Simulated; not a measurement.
# Single-point calculation of TiAl

The run: single-point calculation of TiAl (2 atoms in the cell). Method and program: DFT r2SCAN, scalar-relativistic, plane waves, PAW, no spin polarisation.

The structure derives from a Materials Project entry. Figures and captions count atoms from 1; the log counts them from 0 in places.

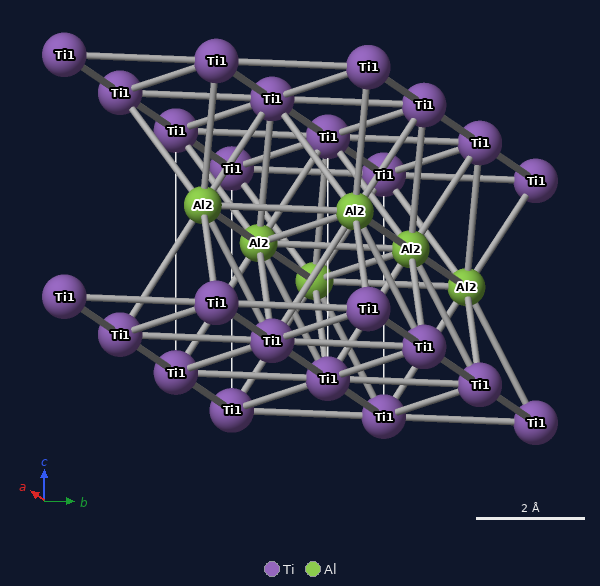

The structure as given in the input (ball-and-stick view of the cell of the calculation, repeated 3 × 2 × 1, seen at an oblique angle; atoms are numbered from 1 in the order of the input). An atom can appear more than once, as a periodic image. Near neighbours in the periodic cell (some may lie outside the picture): Ti has 6 Al at 2.87 Å and 6 Ti at 2.87 Å; Al has 6 Al at 2.87 Å and 6 Ti at 2.87 Å.

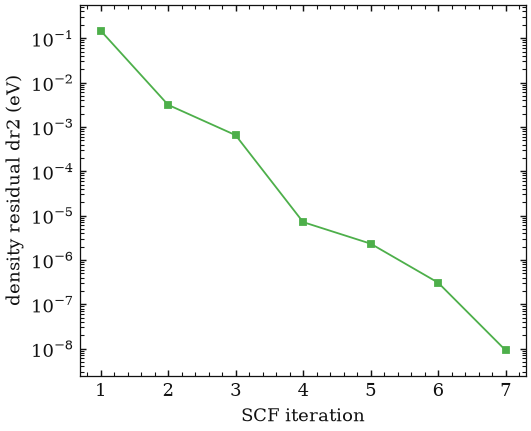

Convergence of the self-consistent field: density residual dr2 against the SCF iteration. The residual falls at every step.

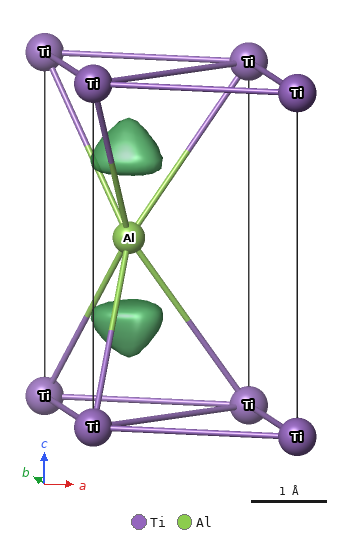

Isosurface of the ELF at 0.75 (green), seen slightly off an axis. Only the valence region is drawn (cores and ρ < 0.01 e/Å³ removed). Sticks mark near contacts. The outline is the cell set on symmetry axes. Values along some short contacts: Ti–Al (2.87 Å): the ELF is about 0.40 at the midpoint, as expected for nearly free electrons, as in a simple metal. Ti–Ti (2.87 Å): the ELF is about 0.25 at the midpoint (no localised pair between them). In a PAW calculation such maps are meaningful between the atoms, not at the nuclei.

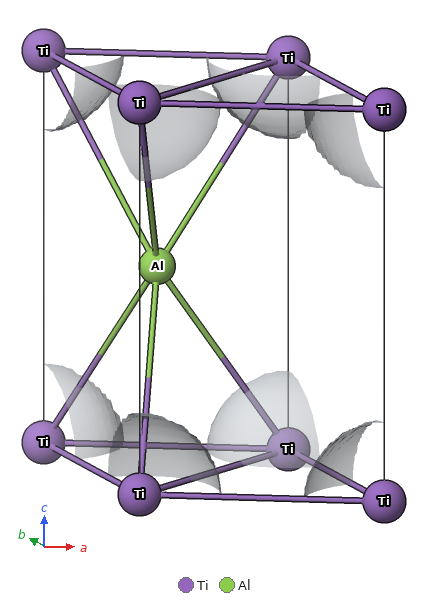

Isosurface of the valence electron density at 0.5 e/Å³ (grey), seen slightly off an axis. Sticks mark near contacts. The outline is the cell set on symmetry axes. At this value the density breaks into separate islands; it holds about 60 % of the electrons treated as valence (semicore included). It is pinched off along the Ti–Al (2.87 Å), Ti–Ti (2.87 Å) and Al–Al (2.87 Å) contacts. On the grid the lowest density along these lines, outside the cores, is 0.2 e/Å³ (Ti–Al, 2.87 Å), 0.21 e/Å³ (Ti–Ti, 2.87 Å) and 0.2 e/Å³ (Al–Al, 2.87 Å).

These pictures come from the run below.

The input
```yaml
crystal:
  lattice:
    - [2.8672622327, 0.0, 0.0]
    - [-1.4336311163, 2.4831219328, 0.0]
    - [0.0, 0.0, 4.678083]
  atoms:
    - { symbol: Ti, position: [0.0, 0.0, 0.0] }
    - { symbol: Al, position: [0.3333333333, 0.6666666667, 0.5] }
basis:
  ecutwfc: 500
kpoints:
  mp_grid: { grid: [24, 24, 12] }
hamiltonian:
  xc: r2scan
scf:
  occupations: { method: gaussian, width: 0.15 }
output:
  forces: true
  stress: true
  eigenvalues: true
  write_density: true
  write_potential: true
  elf: true
  volumetric_format: npy
```

Command:
```bash
dft run input.yaml --threads 1 --pin off --max-ram 2560MiB --backend cpu --events-out ev --progress --plain --runs-dir out
```

The program's output
```
Engine: dft, x86_64-unknown-linux-gnu
Pseudopotentials: kind: paw
Pseudopotential: Ti, paw, valence charge 12, recommended cutoff 500 eV (meta_gga), Ti.paw
Pseudopotential: Al, paw, valence charge 3, recommended cutoff 500 eV (meta_gga), Al.paw
Functional definition: r2SCAN
  parameter k0 = 0.174
  parameter k1 = 0.065
  parameter a1 = 4.9479
  exchange = r2scan_x(k0 = k0, k1 = k1, a1 = a1)
  correlation = r2scan_c
Crystal: 2 atoms, lattice volume = 33.307 Å³
Basis set: ecut = 500 eV, 833 PW (Γ), exchange–correlation on 96×96×144 points (64 copies of the dense FFT grid, shifted against one another)
Bands: 12, of which v1, the nominal top of the filled ones, is band 8 counted from 1 (7 counted from 0)
Symmetry: 12 space group operations
Space group: P-6m2 (ITA 187), of the structure as read, at distance tolerance 3.2e-5 Å
k-points: 427 of 6912 (time reversal used)
Non-local potential: Ti, projectors of the file, l = 0: 3, l = 1: 2, l = 2: 3, l = 3: 1
Non-local potential: Al, projectors of the file, l = 0: 2, l = 1: 2, l = 2: 1
PAW form: soft (Blöchl's): semilocal exchange-correlation on the pseudo side does not see the compensation charge
PAW frozen core: Ti, regenerated for the run's functional (the file was generated under x = pbe(κ = 0.804, μ = 0.2195149727645171), c = pbe(β = 0.06672455060314922))
PAW frozen core: Al, regenerated for the run's functional (the file was generated under x = pbe(κ = 0.804, μ = 0.2195149727645171), c = pbe(β = 0.06672455060314922))
PAW one-centre angular grid: Ti, 590 points (default); XC on 160 Gauss nodes
PAW one-centre angular grid: Al, 302 points (default); XC on 160 Gauss nodes
Initial density: superposition of atomic densities (neutral atoms: chi_scale 0, normalization atom), corrected by the library's trained network
Initial wavefunctions: pseudopotential atomic-orbital guess
Functional: x = r2scan, c = r2scan; τ floored in thin density (d = 2e-4 eV/Å³)
SCF iter   1: F=—  HF=-3045.329576 eV  |F-HF|=—  |Δ(HF+E_count)|=         —  Δρ=1.76e-2  dr2=1.49e-1  dr2_τ=1.40e-2  ethr=1.77e-3  ⟨swp⟩=5.0  Hψ=25888  notcnv=0
preconditioner: auto → none  [metal: Δε(μ)=0.003 eV  Ē_g=5.588 eV  σ=0.150 eV  W_gap=0.01  n_scr=2 (ndim 8)  ℏωp=17.0 eV  f_vac=0.000  D(μ)=2.26/eV (n_scr^D=22)  sad-step TF]
SCF iter   2: F=—  HF=-3045.337532 eV  |F-HF|=—  |Δ(HF+E_count)|=   7.96e-3  Δρ=3.75e-3  dr2=3.14e-3  dr2_τ=1.80e-3  ethr=9.90e-4  ⟨swp⟩=3.0  Hψ=12733  notcnv=0  defer=81
SCF iter   3: F=—  HF=-3045.338280 eV  |F-HF|=—  |Δ(HF+E_count)|=   7.49e-4  Δρ=1.90e-3  dr2=6.50e-4  dr2_τ=1.01e-4  ethr=2.09e-5  ⟨swp⟩=2.0  Hψ=7311  notcnv=0  defer=81
SCF iter   4: F=—  HF=-3045.338807 eV  |F-HF|=—  |Δ(HF+E_count)|=   5.27e-4  Δρ=2.31e-4  dr2=7.11e-6  dr2_τ=1.68e-6  ethr=4.33e-6  ⟨swp⟩=2.9  Hψ=8341  notcnv=0  defer=81
SCF iter   5: F=—  HF=-3045.338819 eV  |F-HF|=—  |Δ(HF+E_count)|=   1.19e-5  Δρ=4.62e-5  dr2=2.32e-6  dr2_τ=3.12e-8  ethr=4.74e-8  ⟨swp⟩=2.0  Hψ=7696  notcnv=0  defer=81
SCF iter   6: F=—  HF=-3045.338818 eV  |F-HF|=—  |Δ(HF+E_count)|=   3.63e-7  Δρ=1.99e-5  dr2=3.06e-7  dr2_τ=1.10e-8  ethr=1.54e-8  ⟨swp⟩=2.0  Hψ=6267  notcnv=0  defer=81
SCF iter   7: F=-3045.338818 eV  HF=-3045.338818 eV  |F-HF|=5.17e-9  |Δ(HF+E_count)|=   4.19e-8  Δρ=4.31e-6  dr2=9.11e-9  dr2_τ=3.09e-10  ethr=6.67e-10  ⟨swp⟩=7.4  Hψ=23258  notcnv=0
SCF 1 converged in 7 iterations: F = -3045.338818 eV  dr2 = 9.11e-9
  greatest PAW one-centre occupation: 1.001 electrons in one spin orbital (limit 2), on the Ti atom at site 0 (counted from 0), in its partial waves of l = 1
SCF converged after 7 iterations
Free energy (F): -3045.338818 eV
Harris-Foulkes:  -3045.338818 eV  (|F-HF|=5.17e-9)
Internal energy: -3045.312292 eV  (E = F + TS)
E sigma→0 (E₀):  -3045.325555 eV
Entropy (-TS):   -0.026526 eV (-13.263 meV/atom)
Fermi energy:    10.423504 eV
--- Per-component energies (eV) ---
  E_band       = -183.996847
  E_kinetic    = 295.608100
  E_local      = -1152.659726  (includes V_loc(G=0)·N_el)
  E_nonlocal   = 17.112242
  E_hartree    = 496.632764
  E_xc         = -129.765213
  E_vxc        = -164.079259  (∫ρ·V_xc dr)
  E_paw        = -1529.943494  (= ΣΔE_a)
  E_vpaw       = -183.563848  (= ΣTr[D̂ρ^β])
  E_aug_tail   = 0.000093  (compensation charges beyond the density's cutoff)
  E_vtau       = 10.323051  (kinetic-family band-sum trace: ∫τ·v_τ [+ j·A + Jᵃ·Aᵃ] dr)
  E_ewald      = -1041.983494
  E_core_change = -0.313565  (= ΣΔE_core)
  E_smearing   = -0.026526  (= −TS)
  E_closure    = -0.000000  (closes the sum)
  Σ components = -3045.338818   (vs F -3045.338818, Δ=0.00e0)
--- Forces (eV/Å), atoms counted from 1 ---
  atom   1  Ti    -0.00000000     0.00000000     0.00000000
  atom   2  Al     0.00000000     0.00000000    -0.00000000
  max |Σ_I F_I| component: 4.39e-17 eV/Å
--- Stress (GPa, compression-positive) ---
       -0.445477      -0.000000       0.000000
       -0.000000      -0.445477       0.000000
        0.000000       0.000000      -2.315488
  P = ⅓ Tr σ = -1.0688 GPa (-10.688 kbar)
--- Band table (eV; the first three rows and the last of 427) ---
  k-point 0: bands = ["-48.4607", "-23.7222", "-23.2932", "-23.2932", "0.9616", "7.9877", "8.3326", "11.8507", "11.8507", "13.4809", "13.4809", "14.6383"]
  k-point 1: bands = ["-48.4607", "-23.7225", "-23.2932", "-23.2932", "1.0073", "7.4423", "8.7895", "11.8516", "11.8516", "13.4756", "13.4756", "14.7842"]
  k-point 2: bands = ["-48.4607", "-23.7234", "-23.2932", "-23.2932", "1.1403", "6.7224", "9.2596", "11.8539", "11.8539", "13.4612", "13.4612", "15.2028"]
  k-point 426: bands = ["-48.3483", "-23.7135", "-23.7089", "-23.6137", "8.2995", "8.5412", "9.6437", "9.7031", "10.3917", "11.8033", "13.9576", "15.3540"]
```

Results in brief

| quantity | value |
| --- | --- |
| outcome | converged |
| space group (tolerance 0.01 Å) | P-6m2 (187) |
| electrons treated | 15 |
| free energy | −3045.3388 eV |
| Fermi energy | 10.424 eV |
| gap on the k-point mesh | none (metallic) |
| pressure | −1.07 GPa |
| largest force (length of the vector) | under 0.001 eV/Å |
| hardware | 1 thread of Intel Xeon (Granite Rapids), 192 GiB of memory available, shared host |
| wall time | 19 s |
| peak memory | 0.65 GiB |
